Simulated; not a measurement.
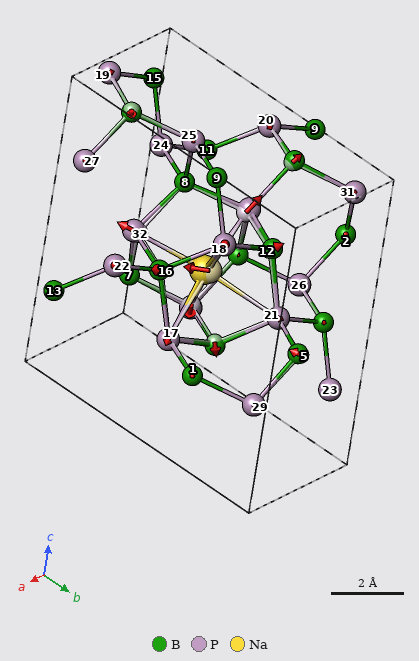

A relaxation of a defect cell of composition NaB16P16 (cell charge +1). The starting structure is drawn faded, the final one solid; red arrows show the displacements, 5 times their true length.

A ball-and-stick model of the cell of the calculation (origin shifted), seen slightly off an axis.

Case: Na interstitial, charge +1, atoms relaxed.

Theory: DFT PBE, scalar-relativistic, plane waves, PAW.

The input:
```yaml
crystal:
  lattice:
    - [-4.7996152817, -2.771059175, -5.3056159552]
    - [4.7996152817, 2.771059175, -5.3056159552]
    - [3.1997435212, -5.5421183498, 5.3056159552]
  atoms:
    - { symbol: B, position: [0.208143776, 0.0414771093, 0.75] }
    - { symbol: B, position: [0.458143776, 0.2914771093, 0.25] }
    - { symbol: B, position: [0.333143776, 0.6664771093, 0.5] }
    - { symbol: B, position: [0.833143776, 0.1664771093, 0.5] }
    - { symbol: B, position: [0.083143776, 0.4164771093, 1.0] }
    - { symbol: B, position: [0.583143776, 0.9164771093, 1.0] }
    - { symbol: B, position: [0.708143776, 0.5414771093, 0.75] }
    - { symbol: B, position: [0.958143776, 0.7914771093, 0.25] }
    - { symbol: B, position: [0.4164771093, 0.083143776, 0.5] }
    - { symbol: B, position: [0.6664771093, 0.333143776, 0.0] }
    - { symbol: B, position: [0.5414771093, 0.708143776, 0.25] }
    - { symbol: B, position: [0.0414771093, 0.208143776, 0.25] }
    - { symbol: B, position: [0.2914771093, 0.458143776, 0.75] }
    - { symbol: B, position: [0.7914771093, 0.958143776, 0.75] }
    - { symbol: B, position: [0.9164771093, 0.583143776, 0.5] }
    - { symbol: B, position: [0.1664771093, 0.833143776, 0.0] }
    - { symbol: P, position: [0.0210228907, 0.854356224, 0.75] }
    - { symbol: P, position: [0.2710228907, 0.104356224, 0.25] }
    - { symbol: P, position: [0.1460228907, 0.479356224, 0.5] }
    - { symbol: P, position: [0.6460228907, 0.979356224, 0.5] }
    - { symbol: P, position: [0.8960228907, 0.229356224, 1.0] }
    - { symbol: P, position: [0.3960228907, 0.729356224, 1.0] }
    - { symbol: P, position: [0.5210228907, 0.354356224, 0.75] }
    - { symbol: P, position: [0.7710228907, 0.604356224, 0.25] }
    - { symbol: P, position: [0.229356224, 0.8960228907, 0.5] }
    - { symbol: P, position: [0.479356224, 0.1460228907, 0.0] }
    - { symbol: P, position: [0.354356224, 0.5210228907, 0.25] }
    - { symbol: P, position: [0.854356224, 0.0210228907, 0.25] }
    - { symbol: P, position: [0.104356224, 0.2710228907, 0.75] }
    - { symbol: P, position: [0.604356224, 0.7710228907, 0.75] }
    - { symbol: P, position: [0.729356224, 0.3960228907, 0.5] }
    - { symbol: P, position: [0.979356224, 0.6460228907, 0.0] }
    - { symbol: Na, position: [0.9213106765, 0.9367308586, 0.0122888979] }
total_charge: 1
basis:
  ecutwfc: 420
  xc_grid: 2
kpoints:
  mp_grid: { grid: [2, 2, 2], shift: [0.5, 0.5, 0.5] }
hamiltonian:
  xc: pbe
scf:
  occupations: { method: gaussian, width: 0.02 }
output:
  forces: true
  stress: false
  eigenvalues: true
relax:
  adjacent_minimum: "off"
  f_tol: 0.02
  max_steps: 60
```

Run as
```bash
dft run input.yaml --threads 4 --pin off --max-ram 10240MiB --backend cpu --events-out ev --progress --plain --runs-dir out
```

Describe the change and its energy.

Na33 moves most: 0.17 Å roughly along [−1 −2 −1]. By element the largest moves are Na 0.17 Å, P 0.14 Å, B 0.10 Å. The cell stays as it was. Among the contacts that change: B12–Na33 1.919 → 2.165 Å, P21–Na33 2.305 → 2.491 Å, P28–Na33 2.094 → 2.269 Å, P18–Na33 2.352 → 2.502 Å. Bond angles that change, for instance: P17–Na33–P28 176.4° → 168.2°, B7–P30–Na33 79.8° → 72.3°, P30–Na33–P32 91.4° → 98.4°. After 4 accepted moves (5 points after the start) the energy has fallen by 1.475 eV per cell of the calculation. The largest force component goes from 3.5 to 0.0055 eV/Å. 1 step only repeated the SCF at the same geometry.

Limits of the set-up: the periodic images lie only 7.7 Å apart, so the values are limited by the cell's size; the cell is charged, on a uniform background, and energies carry no finite-size correction.

A run of the PBE relaxation behind this (33 atoms in its input) needed 26 s of wall time on 4 threads of Intel Xeon Platinum 8259CL (Skylake/Cascade Lake), with a peak memory of 1.1 GiB. The host was shared, so the time is rough. The program was a development build.
